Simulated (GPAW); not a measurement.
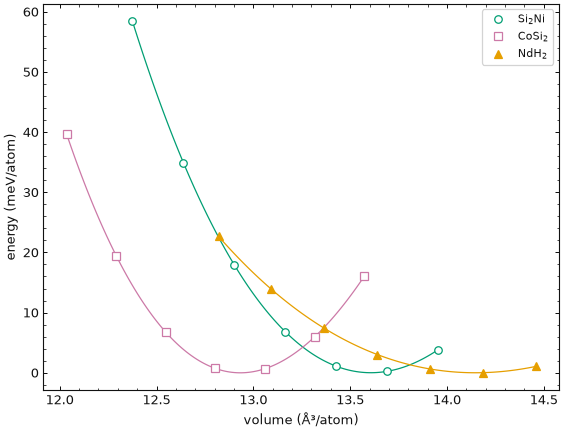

The figure shows the energy against volume, with one curve for each compound, for CoSi₂, NdH₂ and Si₂Ni (all in space group Fm-3m (No. 225)).

Calculation (GPAW 26.7.0): PAW DFT in plane waves, on a grid or in atomic orbitals, collinear spins; energies at scaled volumes of the given cell, shape and fractions fixed, counted from the fit's minimum, third-order Birch-Murnaghan fit. Level: PBE, collinear spin.

```tsv
setting	value
occupations	Fermi–Dirac
smearing width	0.05 eV
potentials	GPAW PAW data sets (gpaw data 1.2.1)
```

Settings that differ: Si2Ni: wave cutoff 600 eV, k mesh 9×9×9; CoSi2: wave cutoff 600 eV, k mesh 9×9×9; NdH2: wave cutoff 800 eV, k mesh 8×8×8.

The numbers behind the figure:

Si₂Ni:
| volume (Å³/atom) | energy (meV/atom) |
| --- | --- |
| 12.38 | 58.42 |
| 12.64 | 34.90 |
| 12.90 | 17.90 |
| 13.17 | 6.80 |
| 13.43 | 1.07 |
| 13.69 | 0.23 |
| 13.96 | 3.86 |

CoSi₂:
| volume (Å³/atom) | energy (meV/atom) |
| --- | --- |
| 12.04 | 39.66 |
| 12.29 | 19.44 |
| 12.55 | 6.74 |
| 12.80 | 0.73 |
| 13.06 | 0.67 |
| 13.32 | 5.99 |
| 13.57 | 16.03 |

NdH₂:
| volume (Å³/atom) | energy (meV/atom) |
| --- | --- |
| 12.82 | 22.66 |
| 13.09 | 13.87 |
| 13.37 | 7.40 |
| 13.64 | 3.03 |
| 13.91 | 0.63 |
| 14.18 | 0.02 |
| 14.46 | 1.05 |

Caveats: compensation charges of f shells cut short (NdH2); may lie on a higher state (NdH2).

Timing: 3 timed runs behind this (PBE equation of state; inputs of 3 atoms) took 2.1 to 11 min of wall time each, on one thread of AMD EPYC 9R45 (Zen 5) or Arm Neoverse V1. The hosts were shared, so the times are rough.
